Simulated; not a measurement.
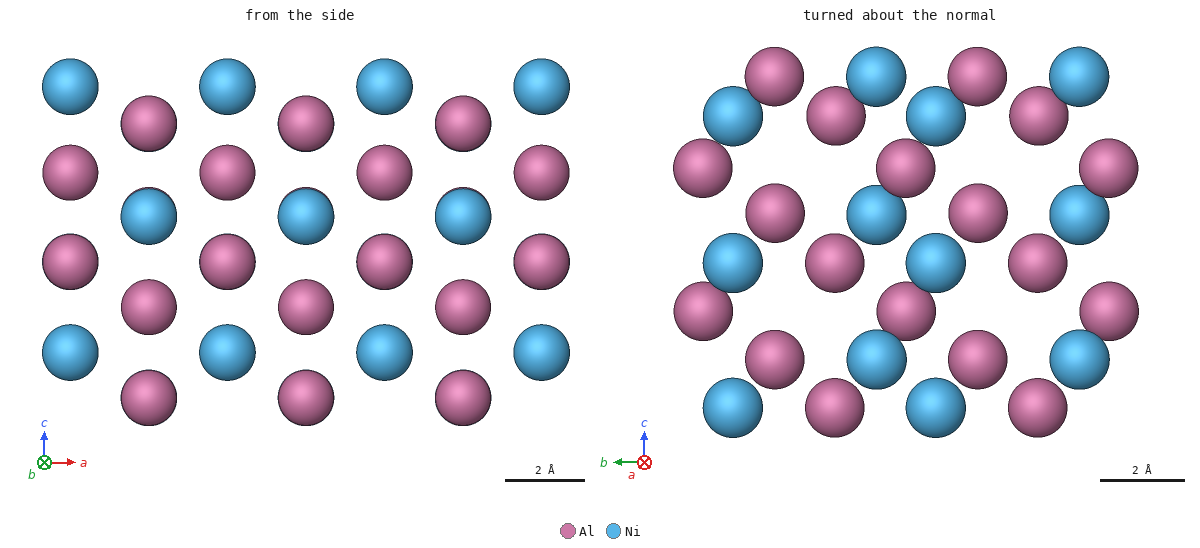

A spheres-only picture of a periodic slab, seen from the side and turned about the normal. The surface normal points up in side views; the vacuum is left out. 3×2 cells are drawn in the plane, with atoms at the edges repeated.

The cell holds 8 Al, 6 Ni. The slab was cut from bulk Al3Ni2 (P-3m1).

Are the two faces alike, and what ends them?

Answer. The top face ends in Al and Ni, the bottom face in Al and Ni. The two faces are alike.

Read the thickness off the scale bar.

Answer. About 8 Å from the lowest to the highest atom.

State the number of planes and their content from above.

Answer. Eight planes: AlNi / AlNi / Al / AlNi / AlNi / Al / AlNi / AlNi.

Which (hkl) is this?

Answer. (1 0 0).

Provenance: a structure based on an entry of the Materials Project, from which, or from its relaxed cell, a slab was cut. The atoms were relaxed in a fixed cell with the program, DFT PBEsol, scalar-relativistic, plane waves, PAW, but for seven held in place.

Some atoms or directions were held in place while the rest relaxed, and force components of up to 1.0 eV/Å remain.

Cost: a run of the PBEsol relaxation behind this (14 atoms in its input) needed 4.9 min (wall time) on 2 threads of Intel Xeon at 2.5 GHz (Skylake/Cascade Lake), with a peak memory of 1.1 GiB. The host was shared, so the time is rough. The program was a development build.
